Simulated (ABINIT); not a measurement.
Single-point calculation, with input and output: Ni

- system: Ni (Fm-3m, 1 atom in the cell)
- method: Kohn-Sham DFT of a periodic cell, PBE, SPMS NC PBE v1.0, spin-polarised (ABINIT 10.8.3)

The structure derives from a Materials Project entry.

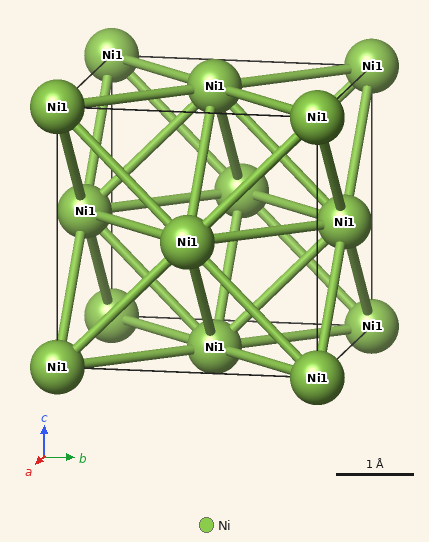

Figure 1. The structure (ball-and-stick view of the cell 4 times as large as that of the calculation, set on its symmetry axes, seen slightly off an axis; atoms are numbered from 1 in the order of the input). Near neighbours in the crystal (not all of them lie inside the picture): Ni has 12 Ni at 2.46 Å.

Key numbers

```json
{"quantity": "outcome", "value": "converged"}
{"quantity": "space group (tolerance 0.01 Å)", "value": "Fm-3m (225)"}
{"quantity": "electrons treated", "value": "18"}
{"quantity": "free energy", "value": "−4252.4333 eV"}
{"quantity": "Fermi energy", "value": "13.248 eV"}
{"quantity": "gap on the k-point mesh", "value": "none (metallic)"}
{"quantity": "net moment of the cell", "value": "0.62 μB"}
{"quantity": "pressure", "value": "7.75 GPa"}
{"quantity": "largest force (length of the vector)", "value": "under 0.001 eV/Å"}
{"quantity": "hardware", "value": "1 thread of Arm Neoverse V2, 24 GiB of memory available, shared host"}
{"quantity": "wall time", "value": "32 s"}
{"quantity": "peak memory", "value": "0.07 GiB"}
```

Notes

The cell is under a pressure of 7.7 GPa at this level, so it is not at its volume of zero pressure.

Input file
```
# Pseudopotentials
pp_dirpath "./"
pseudos "28_Ni_18_1.7_2.2_pbe_n_v1.0.psp8"

# Structure
acell 3*1.0 Angstrom
rprim
     0.0000000000     1.7375729330     1.7375729330
     1.7375729330     0.0000000000     1.7375729330
     1.7375729330     1.7375729330     0.0000000000
ntypat 1
znucl 28
natom 1
typat 1
xred
     0.0000000000     0.0000000000     0.0000000000

# Plane-wave basis
ecut 35.0

# k points
kptopt 1
ngkpt 13 13 13
nshiftk 1
shiftk 0.0 0.0 0.0

# Exchange and correlation
ixc 11

# Bands and occupations
nband 10
occopt 7
tsmear 0.05 eV

# Spin
nsppol 2
spinat
     0.0000000000     0.0000000000     1.0000000000

# SCF cycle
nstep 100
tolvrs 1.0e-10

# Output
iomode 3
prtwf 0
prtden 0
prteig 0
prtebands 0
enunit 1
```

Launch command:
```bash
abinit run.abi > log 2>&1
```

Log
```
.Version 10.8.3 of ABINIT
 Symmetries : space group Fm -3 m (#225); Bravais cF (face-center cubic)
================================================================================
 Values of the parameters that define the memory need of the present run
     intxc =       0    ionmov =       0      iscf =       7    lmnmax =       6
     lnmax =       6     mgfft =      27  mpssoang =       3    mqgrid =    3001
     natom =       1  nloc_mem =       1    nspden =       2   nspinor =       1
    nsppol =       2      nsym =      48    n1xccc =    2501    ntypat =       1
    occopt =       7   xclevel =       2
       mpw =         708          nfft =       19683          nkpt =          84
================================================================================
================================================================================

--------------------------------------------------------------------------------
------------- Echo of variables that govern the present computation ------------
--------------------------------------------------------------------------------
 -outvars: echo values of preprocessed input variables --------
            acell      1.8897261259E+00  1.8897261259E+00  1.8897261259E+00 Bohr
              amu      5.86900000E+01
             ecut      3.50000000E+01 Hartree
           enunit           1
                       outvar_i_n : Printing only first  50 k-points.
              ixc          11
                       outvar_i_n : Printing only first  50 k-points.
         kptrlatt       13    0    0      0   13    0      0    0   13
          kptrlen      6.03670926E+01
            natom           1
            nband          10
            ngfft          27      27      27
             nkpt          84
           nspden           2
           nsppol           2
            nstep         100
             nsym          48
           ntypat           1
                       prtocc : prtvol=0, do not print more k-points.
                       1.000000  1.000000  1.000000  1.000000  1.000000  1.000000
                       1.000000  1.000000  1.000000  0.000000
                       1.000000  1.000000  1.000000  1.000000  1.000000  1.000000
                       1.000000  1.000000  1.000000  0.000000
                       1.000000  1.000000  1.000000  1.000000  1.000000  1.000000
                       1.000000  1.000000  1.000000  0.000000
                       1.000000  1.000000  1.000000  1.000000  1.000000  1.000000
                       1.000000  1.000000  1.000000  0.000000
                       1.000000  1.000000  1.000000  1.000000  1.000000  1.000000
                       1.000000  1.000000  1.000000  0.000000
                       1.000000  1.000000  1.000000  1.000000  1.000000  1.000000
                       1.000000  1.000000  1.000000  0.000000
                       1.000000  1.000000  1.000000  1.000000  1.000000  1.000000
                       1.000000  1.000000  1.000000  0.000000
                       1.000000  1.000000  1.000000  1.000000  1.000000  1.000000
                       1.000000  1.000000  1.000000  0.000000
                       1.000000  1.000000  1.000000  1.000000  1.000000  1.000000
                       1.000000  1.000000  1.000000  0.000000
                       1.000000  1.000000  1.000000  1.000000  1.000000  1.000000
                       1.000000  1.000000  1.000000  0.000000
                       1.000000  1.000000  1.000000  1.000000  1.000000  1.000000
                       1.000000  1.000000  1.000000  0.000000
                       1.000000  1.000000  1.000000  1.000000  1.000000  1.000000
                       1.000000  1.000000  1.000000  0.000000
                       1.000000  1.000000  1.000000  1.000000  1.000000  1.000000
                       1.000000  1.000000  1.000000  0.000000
                       1.000000  1.000000  1.000000  1.000000  1.000000  1.000000
                       1.000000  1.000000  1.000000  0.000000
                       1.000000  1.000000  1.000000  1.000000  1.000000  1.000000
                       1.000000  1.000000  1.000000  0.000000
                       1.000000  1.000000  1.000000  1.000000  1.000000  1.000000
                       1.000000  1.000000  1.000000  0.000000
                       1.000000  1.000000  1.000000  1.000000  1.000000  1.000000
                       1.000000  1.000000  1.000000  0.000000
                       1.000000  1.000000  1.000000  1.000000  1.000000  1.000000
                       1.000000  1.000000  1.000000  0.000000
                       1.000000  1.000000  1.000000  1.000000  1.000000  1.000000
                       1.000000  1.000000  1.000000  0.000000
                       1.000000  1.000000  1.000000  1.000000  1.000000  1.000000
                       1.000000  1.000000  1.000000  0.000000
                       1.000000  1.000000  1.000000  1.000000  1.000000  1.000000
                       1.000000  1.000000  1.000000  0.000000
                       1.000000  1.000000  1.000000  1.000000  1.000000  1.000000
                       1.000000  1.000000  1.000000  0.000000
                       1.000000  1.000000  1.000000  1.000000  1.000000  1.000000
                       1.000000  1.000000  1.000000  0.000000
                       1.000000  1.000000  1.000000  1.000000  1.000000  1.000000
                       1.000000  1.000000  1.000000  0.000000
                       1.000000  1.000000  1.000000  1.000000  1.000000  1.000000
                       1.000000  1.000000  1.000000  0.000000
                       1.000000  1.000000  1.000000  1.000000  1.000000  1.000000
                       1.000000  1.000000  1.000000  0.000000
                       1.000000  1.000000  1.000000  1.000000  1.000000  1.000000
                       1.000000  1.000000  1.000000  0.000000
                       1.000000  1.000000  1.000000  1.000000  1.000000  1.000000
                       1.000000  1.000000  1.000000  0.000000
                       1.000000  1.000000  1.000000  1.000000  1.000000  1.000000
                       1.000000  1.000000  1.000000  0.000000
                       1.000000  1.000000  1.000000  1.000000  1.000000  1.000000
                       1.000000  1.000000  1.000000  0.000000
                       1.000000  1.000000  1.000000  1.000000  1.000000  1.000000
                       1.000000  1.000000  1.000000  0.000000
                       1.000000  1.000000  1.000000  1.000000  1.000000  1.000000
                       1.000000  1.000000  1.000000  0.000000
                       1.000000  1.000000  1.000000  1.000000  1.000000  1.000000
                       1.000000  1.000000  1.000000  0.000000
                       1.000000  1.000000  1.000000  1.000000  1.000000  1.000000
                       1.000000  1.000000  1.000000  0.000000
                       1.000000  1.000000  1.000000  1.000000  1.000000  1.000000
                       1.000000  1.000000  1.000000  0.000000
                       1.000000  1.000000  1.000000  1.000000  1.000000  1.000000
                       1.000000  1.000000  1.000000  0.000000
                       1.000000  1.000000  1.000000  1.000000  1.000000  1.000000
                       1.000000  1.000000  1.000000  0.000000
                       1.000000  1.000000  1.000000  1.000000  1.000000  1.000000
                       1.000000  1.000000  1.000000  0.000000
                       1.000000  1.000000  1.000000  1.000000  1.000000  1.000000
                       1.000000  1.000000  1.000000  0.000000
                       1.000000  1.000000  1.000000  1.000000  1.000000  1.000000
                       1.000000  1.000000  1.000000  0.000000
                       1.000000  1.000000  1.000000  1.000000  1.000000  1.000000
                       1.000000  1.000000  1.000000  0.000000
                       1.000000  1.000000  1.000000  1.000000  1.000000  1.000000
                       1.000000  1.000000  1.000000  0.000000
                       1.000000  1.000000  1.000000  1.000000  1.000000  1.000000
                       1.000000  1.000000  1.000000  0.000000
                       1.000000  1.000000  1.000000  1.000000  1.000000  1.000000
                       1.000000  1.000000  1.000000  0.000000
                       1.000000  1.000000  1.000000  1.000000  1.000000  1.000000
                       1.000000  1.000000  1.000000  0.000000
                       1.000000  1.000000  1.000000  1.000000  1.000000  1.000000
                       1.000000  1.000000  1.000000  0.000000
                       1.000000  1.000000  1.000000  1.000000  1.000000  1.000000
                       1.000000  1.000000  1.000000  0.000000
                       1.000000  1.000000  1.000000  1.000000  1.000000  1.000000
                       1.000000  1.000000  1.000000  0.000000
                       1.000000  1.000000  1.000000  1.000000  1.000000  1.000000
                       1.000000  1.000000  1.000000  0.000000
                       1.000000  1.000000  1.000000  1.000000  1.000000  1.000000
                       1.000000  1.000000  1.000000  0.000000
                       prtocc : prtvol=0, do not print more k-points.
           occopt           7
           prtden           0
        prtebands           0
           prteig           0
            prtwf           0
            rprim      0.0000000000E+00  1.7375729330E+00  1.7375729330E+00
                       1.7375729330E+00  0.0000000000E+00  1.7375729330E+00
                       1.7375729330E+00  1.7375729330E+00  0.0000000000E+00
          spgroup         225
           spinat      0.0000000000E+00  0.0000000000E+00  1.0000000000E+00
           tolvrs      1.00000000E-10
           tsmear      1.83746611E-03 Hartree
            typat      1
                       outvars : Printing only first  50 k-points.
            znucl       28.00000

================================================================================

 chkinp: Checking input parameters for consistency.

================================================================================
== DATASET  1 ==================================================================

--- !DatasetInfo
iteration_state: {dtset: 1, }
dimensions: {natom: 1, nkpt: 84, mband: 10, nsppol: 2, nspinor: 1, nspden: 2, mpw: 708, }
cutoff_energies: {ecut:  35.0, pawecutdg:  -1.0, }
electrons: {nelect:   1.80000000E+01, charge:   0.00000000E+00, occopt:   7.00000000E+00, tsmear:   1.83746611E-03, }
meta: {optdriver: 0, ionmov: 0, optcell: 0, iscf: 7, paral_kgb: 0, }
...

 Exchange-correlation functional for the present dataset will be:
  GGA: Perdew-Burke-Ernzerhof functional - ixc=11
  J.P.Perdew, K.Burke, M.Ernzerhof, PRL 77, 3865 (1996)

 Real(R)+Recip(G) space primitive vectors, cartesian coordinates (Bohr,Bohr^-1):
 R(1)=  0.0000000  3.2835370  3.2835370  G(1)= -0.1522748  0.1522748  0.1522748
 R(2)=  3.2835370  0.0000000  3.2835370  G(2)=  0.1522748 -0.1522748  0.1522748
 R(3)=  3.2835370  3.2835370  0.0000000  G(3)=  0.1522748  0.1522748 -0.1522748
 Unit cell volume ucvol=  7.0803663E+01 bohr^3
 Angles (23,13,12)=  6.00000000E+01  6.00000000E+01  6.00000000E+01 degrees

 getcut: wavevector=  0.0000  0.0000  0.0000  ngfft=  27  27  27
         ecut(hartree)=     35.000   => boxcut(ratio)=   2.10552

--- Pseudopotential description ------------------------------------------------
- pspini: atom type   1  psp file is ./28_Ni_18_1.7_2.2_pbe_n_v1.0.psp8
    8   11    2    4       600   0.00000      pspcod,pspxc,lmax,lloc,mmax,r2well
    5.99000000000000    3.00000000000000    0.00000000000000   rchrg,fchrg,qchrg
     nproj     2     2     2
     extension_switch     1

   3.65019672E+02                                ecore*ucvol(ha*bohr**3)
--------------------------------------------------------------------------------

================================================================================

--- !BeginCycle
iteration_state: {dtset: 1, }
solver: {iscf: 7, nstep: 100, nline: 4, wfoptalg: 0, }
tolerances: {tolvrs: 1.00E-10, }
...

     iter   Etot(hartree)      deltaE(h)  residm     vres2   difmagsph maxmagsph
 ETOT  1  -156.12240488367    -1.561E+02 7.384E-01 2.445E+01 1.977E-01 1.977E-01
 ETOT  2  -156.23904435292    -1.166E-01 8.980E-02 1.747E+02 2.068E-01 4.045E-01
 ETOT  3  -156.27018840814    -3.114E-02 3.899E-03 1.648E+01 7.638E-02 4.808E-01
 ETOT  4  -156.27361622617    -3.428E-03 2.483E-03 1.472E+00 1.248E-01 6.056E-01
 ETOT  5  -156.27395235923    -3.361E-04 4.717E-04 3.710E-01 3.359E-02 6.392E-01
 ETOT  6  -156.27396997580    -1.762E-05 3.217E-04 3.327E-01 3.624E-02 6.754E-01
 ETOT  7  -156.27403982020    -6.984E-05 6.242E-05 4.871E-03 2.007E-02 6.554E-01
 ETOT  8  -156.27404077891    -9.587E-07 3.981E-05 1.475E-04 4.040E-04 6.558E-01
 ETOT  9  -156.27404082656    -4.765E-08 7.725E-06 7.698E-07 7.435E-04 6.565E-01
 ETOT 10  -156.27404082694    -3.802E-10 5.110E-06 9.189E-08 2.935E-05 6.566E-01
 ETOT 11  -156.27404082697    -2.979E-11 9.992E-07 1.718E-08 9.741E-06 6.566E-01
 ETOT 12  -156.27404082698    -1.211E-11 6.626E-07 9.205E-11 1.646E-05 6.566E-01

 At SCF step   12       vres2   =  9.21E-11 < tolvrs=  1.00E-10 =>converged.

 Cartesian components of stress tensor (hartree/bohr^3)
  sigma(1 1)= -2.63292894E-04  sigma(3 2)=  0.00000000E+00
  sigma(2 2)= -2.63292894E-04  sigma(3 1)=  0.00000000E+00
  sigma(3 3)= -2.63292894E-04  sigma(2 1)=  0.00000000E+00

--- !ResultsGS
iteration_state: {dtset: 1, }
comment   : Summary of ground state results
lattice_vectors:
- [  0.0000000,   3.2835370,   3.2835370, ]
- [  3.2835370,   0.0000000,   3.2835370, ]
- [  3.2835370,   3.2835370,   0.0000000, ]
lattice_lengths: [   4.64362,    4.64362,    4.64362, ]
lattice_angles: [ 60.000,  60.000,  60.000, ] # degrees, (23, 13, 12)
lattice_volume:   7.0803663E+01
convergence: {deltae: -1.211E-11, res2:  9.205E-11, residm:  6.626E-07, diffor: null, }
etotal    :  -1.56274041E+02
entropy   :   0.00000000E+00
fermie    :   4.86868308E-01
cartesian_stress_tensor: # hartree/bohr^3
- [ -2.63292894E-04,   0.00000000E+00,   0.00000000E+00, ]
- [  0.00000000E+00,  -2.63292894E-04,   0.00000000E+00, ]
- [  0.00000000E+00,   0.00000000E+00,  -2.63292894E-04, ]
pressure_GPa:   7.7463E+00
xred      :
- [  0.0000E+00,   0.0000E+00,   0.0000E+00, Ni]
cartesian_forces: # hartree/bohr
- [ -0.00000000E+00,  -0.00000000E+00,  -0.00000000E+00, ]
force_length_stats: {min:   0.00000000E+00, max:   0.00000000E+00, mean:   0.00000000E+00, }
...

 Integrated electronic and magnetization densities in atomic spheres:
 ------------------------------------------------------------------------------------------------------------
 Radius=ratsph(iatom), smearing ratsm=  0.0000. Diff(up-dn)=approximate z local magnetic moment.
    Atom    Radius    up_density   dn_density  Total(up+dn)  Diff(up-dn)
    1 Ni   2.00000     8.532498     7.875918     16.408416     0.656580
 ------------------------------------------------------------------------------------------------------------
  Sum:                 8.532498     7.875918     16.408416     0.656580
 Total magnetization (from the atomic spheres):                0.656580
 Total magnetization (exact up - dn):                          0.617814

================================================================================

 ----iterations are completed or convergence reached----

 Mean square residual over all n,k,spin=   96.134E-11; max=  66.259E-08
 reduced coordinates (array xred) for    1 atoms
       0.000000000000      0.000000000000      0.000000000000
 rms dE/dt=  0.0000E+00; max dE/dt=  0.0000E+00; dE/dt below (all hartree)
    1       0.000000000000      0.000000000000      0.000000000000

 cartesian coordinates (angstrom) at end:
    1      0.00000000000000     0.00000000000000     0.00000000000000

 cartesian forces (hartree/bohr) at end:
    1     -0.00000000000000    -0.00000000000000    -0.00000000000000
 frms,max,avg= 0.0000000E+00 0.0000000E+00   0.000E+00  0.000E+00  0.000E+00 h/b

 cartesian forces (eV/Angstrom) at end:
    1     -0.00000000000000    -0.00000000000000    -0.00000000000000
 frms,max,avg= 0.0000000E+00 0.0000000E+00   0.000E+00  0.000E+00  0.000E+00 e/A
 length scales=  1.889726125908  1.889726125908  1.889726125908 bohr
              =  1.000000000000  1.000000000000  1.000000000000 angstroms
 Fermi (or HOMO) energy (eV) =  13.24836   Average Vxc (eV)= -14.39563
 Eigenvalues (   eV  ) for nkpt=  84  k points, SPIN UP:
 kpt#   1, nband= 10, wtk=  0.00046, kpt=  0.0000  0.0000  0.0000 (reduced coord)
 -90.37845  -50.72283  -50.72283  -50.72283    3.99308   10.71214   10.71214   10.71214
  11.97358   11.97358
 prteigrs : prtvol=0 or 1, do not print more k-points.

 Eigenvalues (   eV  ) for nkpt=  84  k points, SPIN DOWN:
 kpt#   1, nband= 10, wtk=  0.00046, kpt=  0.0000  0.0000  0.0000 (reduced coord)
 -89.83719  -49.99401  -49.99401  -49.99401    3.95191   11.44503   11.44503   11.44503
  12.55705   12.55705
 prteigrs : prtvol=0 or 1, do not print more k-points.

--- !EnergyTerms
iteration_state     : {dtset: 1, }
comment             : Components of total free energy in Hartree
kinetic             :  6.43183716171864E+01
hartree             :  3.61984542820921E+01
xc                  : -1.87788927720141E+01
Ewald energy        : -1.13101765479556E+02
psp_core            :  5.15537835960567E+00
local_psp           : -1.19148570288249E+02
non_local_psp       : -1.09169429307030E+01
internal            : -1.56273967211639E+02
'-kT*entropy'       : -7.36153458165633E-05
total_energy        : -1.56274040826984E+02
total_energy_eV     : -4.25243328516328E+03
band_energy         : -1.37672881174000E+01
...

 Cartesian components of stress tensor (hartree/bohr^3)
  sigma(1 1)= -2.63292894E-04  sigma(3 2)=  0.00000000E+00
  sigma(2 2)= -2.63292894E-04  sigma(3 1)=  0.00000000E+00
  sigma(3 3)= -2.63292894E-04  sigma(2 1)=  0.00000000E+00

-Cartesian components of stress tensor (GPa)         [Pressure=  7.7463E+00 GPa]
- sigma(1 1)= -7.74634437E+00  sigma(3 2)=  0.00000000E+00
- sigma(2 2)= -7.74634437E+00  sigma(3 1)=  0.00000000E+00
- sigma(3 3)= -7.74634437E+00  sigma(2 1)=  0.00000000E+00

== END DATASET(S) ==============================================================
================================================================================

 -outvars: echo values of variables after computation  --------
            acell      1.8897261259E+00  1.8897261259E+00  1.8897261259E+00 Bohr
           etotal     -1.5627404083E+02
            fcart     -0.0000000000E+00 -0.0000000000E+00 -0.0000000000E+00
            rprim      0.0000000000E+00  1.7375729330E+00  1.7375729330E+00
                       1.7375729330E+00  0.0000000000E+00  1.7375729330E+00
                       1.7375729330E+00  1.7375729330E+00  0.0000000000E+00
           strten     -2.6329289362E-04 -2.6329289362E-04 -2.6329289362E-04
                       0.0000000000E+00  0.0000000000E+00  0.0000000000E+00
 Calculation completed.
```
